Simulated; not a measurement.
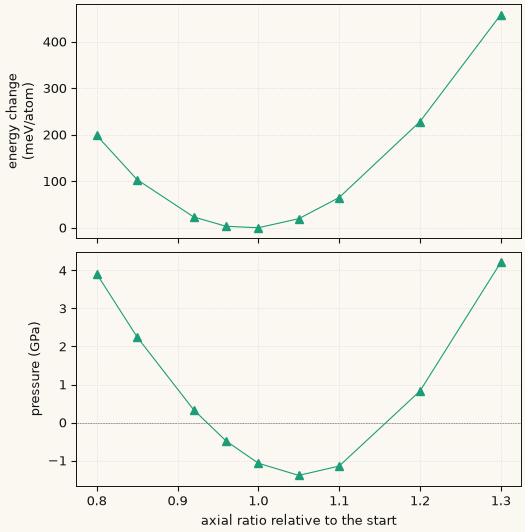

Method: deformation of a crystal at fixed volume, lengths along the axis scaled against those across it, fractional coordinates fixed, by plane-wave density functional theory with PAW datasets, free energies less that of the undisturbed cell, pressure positive in compression; scalar-relativistic. Level: r2SCAN, no spin polarisation.

| setting | value |
| --- | --- |
| wave cutoff | 500 eV |
| k mesh | 24×24×12 |
| occupations | Gaussian |
| smearing width | 0.15 eV |
| k shift | (0, 0, 0) (mesh steps) |
| start | as given |
| path | axial |
| axis direction | (0, 0, 1) (Cartesian unit vector) |

Structure:
```xyz
2
Lattice="2.8673 0.0000 0.0000 -1.4336 2.4831 0.0000 0.0000 0.0000 4.6781" Properties=species:S:1:pos:R:3 pbc="T T T"
Ti    0.0000    0.0000    0.0000
Al    0.0000    1.6554    2.3390
```

Caption: Energy change and pressure against relative axial ratio for TiAl, space group P-6m2 (No. 187).

The energy change is 199 meV/atom at relative axial ratio 0.80 and 458 meV/atom at 1.30; the lowest computed point is at relative axial ratio 1.00 (0 meV/atom), in a single well. The pressure goes from 3.911 GPa at relative axial ratio 0.80 to 4.215 GPa at 1.30, not monotonically, with a low of −1.389 GPa at 1.05, and changes sign near 0.94 and 1.16.

Limits of the calculation: reference crystal is not relaxed; the atomic fractions, and in a volume scan the shape, are frozen while scaling, which makes layered, chain and framework solids too stiff.

Cost: 9 of the runs behind this (r2SCAN single point; inputs of 2 atoms) took 13 to 19 s of wall time each (median 15 s), on one thread of Intel Xeon 6975P-C (Granite Rapids). Launch command: `dft run input.yaml --threads 1 --pin off --max-ram 2560MiB --backend cpu --events-out ev --progress --plain --runs-dir out`. The hosts were shared with other jobs. The program was a development build.
